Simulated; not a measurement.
Cell and atoms:

```xyz
4
Lattice="3.9568 0.0000 0.0000 0.0000 4.1183 0.0000 0.0000 0.0000 5.7100" Properties=species:S:1:pos:R:3 pbc="T T T"
In    0.0000    0.0000    0.0000
P     0.0000    0.0000    2.8550
In    1.9784    2.0592    2.8550
P     1.9784    2.0592    0.0000
```

> Say what kind of structure these coordinates give.

The structure is one of InP. Space group: Immm (No. 71). Lattice: body-centred orthorhombic. Counting shared atoms by their share gives 2 In, 2 P, or 4 atoms. Each In atom has six P in an octahedral arrangement at 2.85 Å around it. Each P has six In in an octahedral arrangement at 2.85 Å. The bonds build a three-dimensional framework.

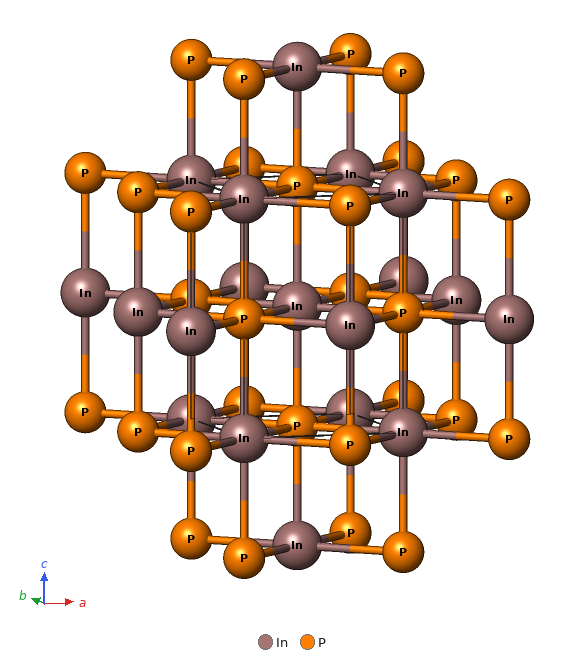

Shown here is a ball-and-stick view of the crystal, taken slightly off an axis. The conventional unit cell is outlined; an atom on or near a face, edge or corner is repeated at each equivalent position. Outside the box, the atoms bonded to those within are drawn.

The model was built from a structure as deposited in the Crystallography Open Database. The cell was then strained or its atoms displaced on purpose. An electronic-structure calculation with the program was run on it.

At this level of theory the run's own cell isn't at rest (stretched, at -5 GPa), so its distances can differ from those at equilibrium, the more so the softer the solid.

Run time: the run behind this (2 atoms in its input) took 8.2 s of wall time on one thread of Arm Neoverse V2, with a peak memory of 0.44 GiB. The command was `dft run input.yaml --threads 1 --pin off --max-ram 2048MiB --backend cpu --events-out ev --progress --plain --runs-dir out`. The host was shared, and the program was a development build.
